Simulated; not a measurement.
A periodic structure is given below.

Space group Cmc2_1 (No. 36). a = 3.534 Å, b = 5.628 Å, c = 5.204 Å, α = 90.00°, β = 90.00°, γ = 90.00°
```
atom  site  symmetry       x       y       z
  Zn    4a       m..  0.5000  0.1667  0.0000
   O    4a       m..  0.5000  0.1667  0.6179
```

Question: What crystal do these data define?

Answer: It has the composition ZnO. The symmetry is that of Cmc2_1 (No. 36), on a base-centred orthorhombic lattice. Cell content 4 Zn, 4 O; Z = 4. The Zn atoms are each bonded to four O in a distorted tetrahedral arrangement at 1.97 to 2.09 Å. The neighbours of O are four Zn in a distorted tetrahedral arrangement at 1.97 to 2.09 Å. The bonds build a three-dimensional framework.

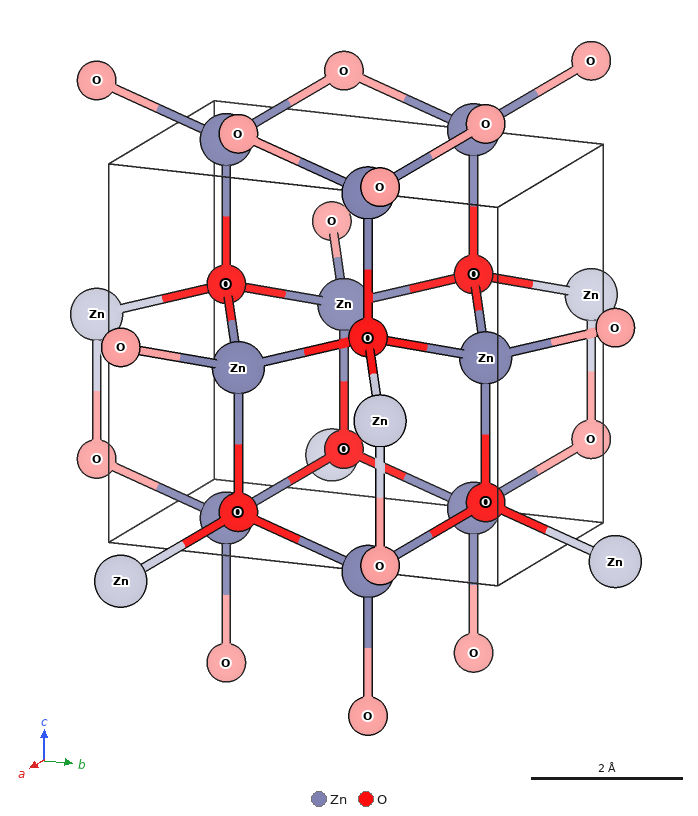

The structure above is drawn in ball-and-stick style and viewed slightly off an axis. The conventional unit cell is outlined; an atom on or near a face, edge or corner is repeated at each equivalent position. Bonded neighbours in the next cells are drawn too, in fainter colours. Colours: zinc blue, oxygen red.

Provenance: a measured structure from the Crystallography Open Database. The cell was then strained or its atoms displaced on purpose. The program was used for an electronic-structure calculation on it.

At this level of theory the run's own cell isn't at rest (stretched, at -5 GPa), so its distances can differ from those at equilibrium, the more so the softer the solid.

The PBE single point behind this (4 atoms in its input) took 19 s on one thread of Arm Neoverse V1, with a peak memory of 0.45 GiB. The command was `dft run input.yaml --threads 1 --pin off --max-ram 2560MiB --backend cpu --events-out ev --progress --plain --runs-dir out`. The host was shared, and the program was a development build.
